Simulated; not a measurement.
# MgO (P-6m2): reference runs

Aim: a first look at MgO with PBE, on the cell as given and on a disturbed one, and energy against volume gives the equilibrium volume and stiffness.

Everything below comes from runs of the program. Logs are shortened: lines on timing, memory, paths and dates and some standing lists are left out, and cuts for length are marked.

### Step 1. Starting point

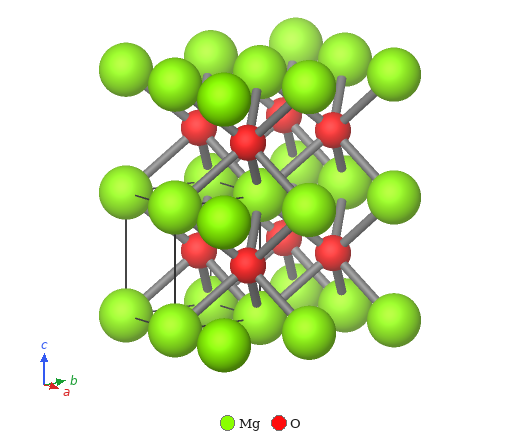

The structure, seen slightly off an axis (magnesium green, oxygen red).

Measurements of this composition are mostly on another form, of space group No. 225.

### Step 2. Single point, PBE

File input.yaml:

```yaml
crystal:
  lattice:
    - [2.9380209034, 0.0, 0.0]
    - [-1.4690104517, 2.5444007392, 0.0]
    - [0.0, 0.0, 2.67968]
  atoms:
    - { symbol: Mg, position: [0.0, 0.0, 0.0] }
    - { symbol: O, position: [0.3333333333, 0.6666666667, 0.5] }
hamiltonian:
  xc: pbe
  pseudopotentials: { kind: paw }
kpoints:
  mp_grid: { grid: [10, 10, 10] }
scf:
  occupations: { method: fermi_dirac, width: 0.05 }
output:
  forces: true
  stress: true
  eigenvalues: true
```

Potentials or basis: built-in PAW.

Run with:

```bash
dft run input.yaml --threads 2 --pin off --max-ram 5120MiB --backend cpu --events-out ev --progress --plain --runs-dir out
```

The program printed:

```text
Warning: RAYON_NUM_THREADS=2 ignored (pool sized by the plan → 2); use --threads N
Engine: dft, aarch64-unknown-linux-gnu
Pseudopotentials: kind: paw
Pseudopotential: Mg, paw, valence charge 10, recommended cutoff 420 eV (normal), Mg.paw
Pseudopotential: O, paw, valence charge 6, recommended cutoff 420 eV (normal), O.paw
Functional definition: PBE
  parameter kappa = 0.804
  parameter beta = 0.06672455060314922
  exchange = pbe_x(kappa = kappa, mu = beta*pi^2/3)
  correlation = pbe_c(beta = beta)
Crystal: 2 atoms, lattice volume = 20.032 Å³
Basis set: ecut = 420 eV, 393 PW (Γ), exchange–correlation on 40×40×36 points (8 copies of the dense FFT grid, shifted against one another)
Bands: 12, of which v1, the nominal top of the filled ones, is band 8 counted from 1 (7 counted from 0)
Symmetry: 12 space group operations
Space group: P-6m2 (ITA 187), of the structure as read, at distance tolerance 2.7e-5 Å
k-points: 84 of 1000 (time reversal used)
Non-local potential: Mg, projectors of the file, l = 0: 3, l = 1: 2, l = 2: 1
Non-local potential: O, projectors of the file, l = 0: 2, l = 1: 2, l = 2: 1
PAW form: soft (Blöchl's): semilocal exchange-correlation on the pseudo side does not see the compensation charge
PAW one-centre angular grid: Mg, 110 points (default); XC on 64 Gauss nodes
PAW one-centre angular grid: O, 110 points (default); XC on 64 Gauss nodes
Initial density: superposition of atomic densities (neutral atoms: chi_scale 0, normalization atom), corrected by the library's trained network
Initial wavefunctions: pseudopotential atomic-orbital guess
Functional: x = pbe(κ = 0.804, μ = 0.2195149727645171), c = pbe(β = 0.06672455060314922)
SCF iter   1: F=—  HF=-2493.462490 eV  |F-HF|=—  |Δ(HF+E_count)|=         —  Δρ=1.83e-3  dr2=5.81e-4  ethr=1.77e-3  ⟨swp⟩=5.6  Hψ=6004  notcnv=0
preconditioner: auto → none  [insulator: Δε(μ)=3.001 eV  Ē_g=17.631 eV  σ=0.050 eV  W_gap=1.00  n_scr=8 (ndim 8)  ℏωp=23.5 eV  f_vac=0.000  D(μ)=0.00/eV (n_scr^D=0)  ε∞_Penn≈2.8]
SCF iter   2: F=—  HF=-2493.462551 eV  |F-HF|=—  |Δ(HF+E_count)|=   6.07e-5  Δρ=8.50e-4  dr2=1.22e-4  ethr=3.63e-6  ⟨swp⟩=2.5  Hψ=2370  notcnv=0
SCF iter   3: F=—  HF=-2493.462634 eV  |F-HF|=—  |Δ(HF+E_count)|=   8.30e-5  Δρ=1.93e-4  dr2=3.36e-6  ethr=7.64e-7  ⟨swp⟩=2.0  Hψ=1262  notcnv=0
SCF iter   4: F=—  HF=-2493.462624 eV  |F-HF|=—  |Δ(HF+E_count)|=   1.01e-5  Δρ=4.42e-5  dr2=1.41e-7  ethr=2.10e-8  ⟨swp⟩=2.0  Hψ=1587  notcnv=0
iter 5 did not close the SCF: its close was put off for the readings that it lacked (scf_convergence_deferred on its scf_iter line)
SCF iter   5: F=-2493.462625 eV  HF=-2493.462625 eV  |F-HF|=5.81e-9  |Δ(HF+E_count)|=   4.62e-7  Δρ=6.71e-6  dr2=3.85e-9  ethr=8.79e-10  ⟨swp⟩=2.2  Hψ=1420  notcnv=0
SCF iter   6: F=-2493.462625 eV  HF=-2493.462625 eV  |F-HF|=2.05e-10  |Δ(HF+E_count)|=   7.92e-9  Δρ=1.31e-6  dr2=2.49e-10  ethr=2.40e-11  ⟨swp⟩=1.3  Hψ=3048  notcnv=0
SCF 1 converged in 6 iterations: F = -2493.462625 eV  dr2 = 2.49e-10
SCF converged after 6 iterations
Free energy (F): -2493.462625 eV
Harris-Foulkes:  -2493.462625 eV  (|F-HF|=2.05e-10)
Internal energy: -2493.462625 eV  (E = F + TS)
E sigma→0 (E₀):  -2493.462625 eV
Fermi energy:    9.509237 eV
--- Per-component energies (eV) ---
  E_band       = -306.315057
  E_kinetic    = 254.356057
  E_local      = -1659.594282  (includes V_loc(G=0)·N_el)
  E_nonlocal   = 142.834485
  E_hartree    = 576.639210
  E_xc         = -104.794392
  E_vxc        = -134.258922  (∫ρ·V_xc dr)
  E_paw        = -450.130286  (= ΣΔE_a)
  E_vpaw       = -62.932908  (= ΣTr[D̂ρ^β])
  E_aug_tail   = 0.002437  (compensation charges beyond the density's cutoff)
  E_ewald      = -1252.775852
  E_smearing   = -0.000000  (= −TS)
  E_closure    = 0.000000  (closes the sum)
  Σ components = -2493.462625   (vs F -2493.462625, Δ=0.00e0)
--- Forces (eV/Å), atoms counted from 1 ---
  atom   1  Mg     0.00000000    -0.00000000    -0.00000000
  atom   2  O     -0.00000000     0.00000000     0.00000000
  max |Σ_I F_I| component: 1.39e-16 eV/Å
--- Stress (GPa, compression-positive) ---
       -0.047907       0.000000      -0.000000
        0.000000      -0.047907       0.000000
       -0.000000       0.000000       0.009693
  P = ⅓ Tr σ = -0.0287 GPa (-0.287 kbar)
--- Band table (eV; the first three rows and the last of 84) ---
  k-point 0: bands = ["-65.4343", "-32.1710", "-32.1710", "-32.1116", "-9.5043", "7.3193", "7.3193", "7.5217", "10.9394", "19.8030", "23.5078", "23.5078"]
  k-point 1: bands = ["-65.4332", "-32.1700", "-32.1700", "-32.1229", "-9.4133", "6.7665", "7.3646", "7.3646", "11.5324", "19.8930", "23.6361", "23.6361"]
  k-point 2: bands = ["-65.4305", "-32.1673", "-32.1673", "-32.1522", "-9.1633", "5.3250", "7.4860", "7.4860", "12.6376", "19.8300", "24.0122", "24.0122"]
  k-point 83: bands = ["-65.4163", "-32.2097", "-32.2093", "-32.1967", "-7.6376", "4.3946", "5.2043", "5.7865", "14.2762", "18.6489", "21.2758", "22.5326"]
```

Wall time 1.8 s (2 threads of Arm Neoverse N1, shared host); peak memory 0.27 GiB.

What came out:

- Free energy: -2493.4626 eV
- Pressure: 0.0 GPa
- Band gap on the k mesh: 3.03 eV, indirect (least direct gap 3.42 eV)

Caveat: the pressure holds a Pulay correction of +0.6 GPa for the finite cutoff. A k mesh can miss the band edges.

### Step 3. Single point, PBE (atoms moved at random, drawn with an rms of 0.05 Å)

Changes to input.yaml since step 2:

```diff
@@ -6,4 +6,4 @@
   atoms:
-    - { symbol: Mg, position: [0.0, 0.0, 0.0] }
-    - { symbol: O, position: [0.3333333333, 0.6666666667, 0.5] }
+    - { symbol: Mg, position: [0.008936, 0.003028, 0.002805] }
+    - { symbol: O, position: [0.340199, 0.657737, 0.502803] }
 hamiltonian:
```

Potentials or basis: built-in PAW.

Run with:

```bash
dft run input.yaml --threads 2 --pin off --max-ram 5120MiB --backend cpu --events-out ev --progress --plain --runs-dir out
```

Wall time 5.3 s (2 threads of Arm Neoverse N1, shared host); peak memory 0.36 GiB.

Results (log left out):

- Free energy: -2493.4608 eV
- Pressure: 0.0 GPa
- Largest force: 0.114 eV/Å
- Band gap on the k mesh: 3.02 eV, indirect (least direct gap 3.42 eV)

Forces on the atoms (eV/Å):
```
Mg   0.035 -0.108  0.000
O   -0.035  0.108  0.000
```

Stress tensor (GPa, compression positive):
```
-0.01 -0.02  0.00
-0.02  0.03  0.00
 0.00  0.00  0.10
```

Levels at points of the mesh, in eV from the valence-band top:
| k point | band 5 | band 6 | band 7 | band 8 | band 9 | band 10 | band 11 | band 12 |
| --- | --- | --- | --- | --- | --- | --- | --- | --- |
| (0.00, 0.00, 0.00) | -17.42 | -0.61 | -0.57 | -0.39 | 3.02 | 11.89 | 15.55 | 15.64 |
| (0.00, 0.00, -0.50) | -16.32 | -5.33 | -0.13 | -0.05 | 8.30 | 9.02 | 17.54 | 17.60 |
| (0.00, -0.50, 0.00) | -16.36 | -4.87 | -1.28 | -0.05 | 6.57 | 10.53 | 13.20 | 17.83 |
| (0.00, -0.50, -0.50) | -15.63 | -3.69 | -3.35 | -0.79 | 5.93 | 11.47 | 13.80 | 14.90 |
| (-0.50, 0.00, 0.00) | -16.37 | -4.86 | -1.31 | -0.04 | 6.64 | 10.55 | 13.10 | 17.83 |
| (-0.50, 0.00, -0.50) | -15.63 | -3.69 | -3.32 | -0.82 | 5.85 | 11.43 | 13.98 | 14.86 |
| (-0.50, -0.50, 0.00) | -16.37 | -4.85 | -1.32 | -0.04 | 6.67 | 10.55 | 13.05 | 17.82 |
| (-0.50, -0.50, -0.50) | -15.63 | -3.68 | -3.31 | -0.84 | 5.80 | 11.42 | 14.11 | 14.84 |

Caveat: the pressure holds a Pulay correction of +0.6 GPa for the finite cutoff.

### Step 4. Single point, PBE, 9.42 Å³/atom (volume scaled by 0.94)

File input.yaml:

```yaml
crystal:
  lattice:
    - [2.8780444641, 0.0, 0.0]
    - [-1.439022232, 2.4924596191, 0.0]
    - [0.0, 0.0, 2.6249773038]
  atoms:
    - { symbol: Mg, position: [0.0, 0.0, 0.0] }
    - { symbol: O, position: [0.3333333333, 0.6666666667, 0.5] }
hamiltonian:
  xc: pbe
  pseudopotentials: { kind: paw }
kpoints:
  mp_grid: { grid: [10, 10, 10] }
scf:
  occupations: { method: fermi_dirac, width: 0.05 }
output:
  forces: true
  stress: true
  eigenvalues: true
```

Run with:

```bash
dft run input.yaml --threads 2 --pin off --max-ram 5120MiB --backend cpu --events-out ev --progress --plain --runs-dir out
```

Run time: 1.6 s. Hardware: 2 threads of Arm Neoverse N1, shared host; peak memory 0.27 GiB.

The run converged. Its results:

```yaml
Free_energy: -2493.4284 eV
Pressure: 9.7 GPa
Band_gap_on_the_k_mesh: 3.50 eV, indirect (least direct gap 3.91 eV)
```

Caveat: the pressure holds a Pulay correction of +0.6 GPa for the finite cutoff.

### Step 5. Single point, PBE, 9.62 Å³/atom (volume scaled by 0.96)

Changes to input.yaml since step 4:

```diff
@@ -2,5 +2,5 @@
   lattice:
-    - [2.8780444641, 0.0, 0.0]
-    - [-1.439022232, 2.4924596191, 0.0]
-    - [0.0, 0.0, 2.6249773038]
+    - [2.8983130506, 0.0, 0.0]
+    - [-1.4491565253, 2.51001273, 0.0]
+    - [0.0, 0.0, 2.6434636685]
   atoms:
```

Run with:

```bash
dft run input.yaml --threads 2 --pin off --max-ram 5120MiB --backend cpu --events-out ev --progress --plain --runs-dir out
```

It took 1.7 s on 2 threads of Arm Neoverse N1, shared host; peak memory 0.27 GiB.

Results (log left out):

* Free energy: -2493.4480 eV
* Pressure: 6.1 GPa
* Band gap on the k mesh: 3.34 eV, indirect (least direct gap 3.74 eV)

Caveat: the pressure holds a Pulay correction of +0.6 GPa for the finite cutoff.

### Step 6. Single point, PBE, 9.82 Å³/atom (volume scaled by 0.98)

Changes to input.yaml since step 5:

```diff
@@ -2,5 +2,5 @@
   lattice:
-    - [2.8983130506, 0.0, 0.0]
-    - [-1.4491565253, 2.51001273, 0.0]
-    - [0.0, 0.0, 2.6434636685]
+    - [2.9183020482, 0.0, 0.0]
+    - [-1.4591510241, 2.5273237096, 0.0]
+    - [0.0, 0.0, 2.6616950286]
   atoms:
```

Potentials or basis: built-in PAW.

Run with:

```bash
dft run input.yaml --threads 2 --pin off --max-ram 5120MiB --backend cpu --events-out ev --progress --plain --runs-dir out
```

Run time: 1.7 s. Hardware: 2 threads of Arm Neoverse N1, shared host; peak memory 0.27 GiB.

It converged, with:

```yaml
Free_energy: -2493.4592 eV
Pressure: 2.9 GPa
Band_gap_on_the_k_mesh: 3.18 eV, indirect (least direct gap 3.57 eV)
```

Caveat: the pressure holds a Pulay correction of +0.6 GPa for the finite cutoff.

(Part 1 of 2 ends here.)
